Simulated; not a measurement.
Geometry optimisation.

```
crystal:
  lattice:
    - [2.731531, 4.731149, 0.0]
    - [-2.731531, 4.731149, 0.0]
    - [0.0, 0.0, 4.36587]
  atoms:
    - { symbol: Ir, position: [0.833, 0.833, 0.25] }
    - { symbol: Ir, position: [0.167, 0.666, 0.75] }
    - { symbol: Ir, position: [0.334, 0.833, 0.25] }
    - { symbol: Ir, position: [0.167, 0.167, 0.75] }
    - { symbol: Ir, position: [0.833, 0.334, 0.25] }
    - { symbol: Ir, position: [0.666, 0.167, 0.75] }
    - { symbol: Mo, position: [0.3333, 0.3334, 0.25] }
    - { symbol: Mo, position: [0.6666, 0.6667, 0.75] }
  symmetry: { tolerance: 0.0003 }
kpoints:
  mp_grid: { grid: [4, 4, 4], shift: [0.5, 0.5, 0.5] }
magnetization:
  spin_polarized: false
scf:
  occupations: { method: fermi_dirac }
hamiltonian:
  pseudopotentials: { kind: paw }
  xc: pbe
basis:
  ecutwfc: 420
output:
  forces: true
  stress: true
  eigenvalues: true
relax:
  max_steps: 40
  cell: {}
```

Launched with:
```bash
dft run input.yaml --threads 1 --pin off --max-ram 2560MiB --backend cpu --events-out ev --progress --plain --runs-dir out
```

### How does the optimisation go?

The optimisation met its thresholds at geometry 5, counting the start as the first. The energy fell by about 23 meV/atom from the first step to the last. Step 2 went uphill and was rejected by the line search. The largest force component goes from about 0.17 eV/Å at the start to 4 × 10⁻³ eV/Å at the end. The volume grows from 14.1 to 14.7 Å³ per atom (+4 %), overshooting to 15.7 at step 2, as the pressure goes from 14 GPa to about 0 GPa.

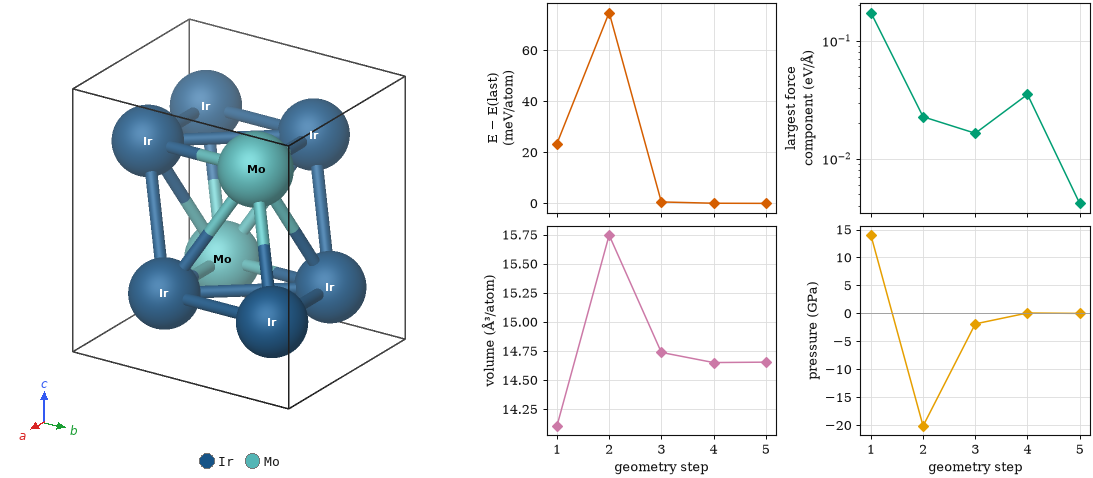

Beside the plot: the structure at the start.

History of the run, step by step. Atoms and cell relax. A closing SCF on a freshly chosen basis isn't drawn.

The calculation behind this (8 atoms in its input) took 42 s of wall time on one thread (processor not recorded). The program was a development build.
